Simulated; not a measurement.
System: SiC$_{2}$N$_{4}$, space group Pn-3m (No. 224), 14 atoms in the cell.

```xyz
14
Lattice="6.6683 0.0000 0.0000 0.0000 6.6683 0.0000 0.0000 0.0000 6.6683" Properties=species:S:1:pos:R:3 pbc="T T T"
Si    0.0000    0.0000    0.0000
Si    3.3342    3.3342    3.3342
C     5.0013    5.0013    5.0013
C     5.0013    1.6671    1.6671
C     1.6671    1.6671    5.0013
C     1.6671    5.0013    1.6671
N     5.6980    5.6980    5.6980
N     4.3045    2.3638    2.3638
N     0.9704    0.9704    5.6980
N     2.3638    4.3045    2.3638
N     5.6980    0.9704    0.9704
N     4.3045    4.3045    4.3045
N     0.9704    5.6980    0.9704
N     2.3638    2.3638    4.3045
```

DFT PBEsol, scalar-relativistic, plane waves, PAW, no spin polarisation, 4×4×4 k mesh, 420 eV cutoff.

What does rigid-band transport give for the Seebeck coefficient?

At 300 K and 10¹⁹ cm⁻³ the Seebeck coefficient is 522 μV/K for holes and −513 μV/K for electrons. At 300 K it goes from 720 to 128 μV/K for holes and from −711 to −129 μV/K for electrons between 10¹⁸ cm⁻³ and 10²¹ cm⁻³, so its size falls as carriers are added. At 10¹⁹ cm⁻³ the hole value goes from 522 to 605 μV/K on heating to 900 K. The largest power factor over τ is for p type at 10²¹ cm⁻³ and 900 K, about 8.4 × 10¹¹ W m⁻¹ K⁻² s⁻¹.

The bands are interpolated from a finite k mesh, so the values are approximate.

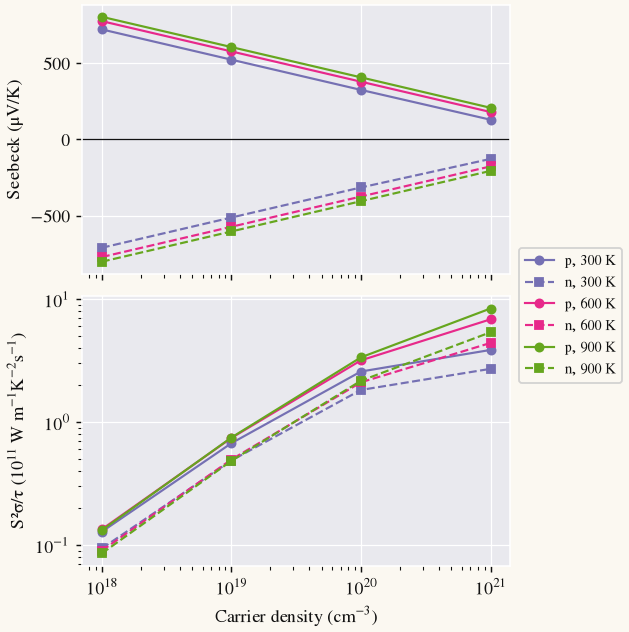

Seebeck coefficient and power factor over the relaxation time against doping (rigid bands, constant relaxation time).

The run behind this (14 atoms in its input, 3 SCF iterations) needed 6.4 min of wall time on 4 threads of Arm Neoverse N1, with a peak memory of 2 GiB. Launch command: `dft run input.yaml --threads 4 --pin off --max-ram 12288MiB --backend cpu --events-out ev --progress --plain --runs-dir out`. The host was shared, so the time is rough. The program was a development build.
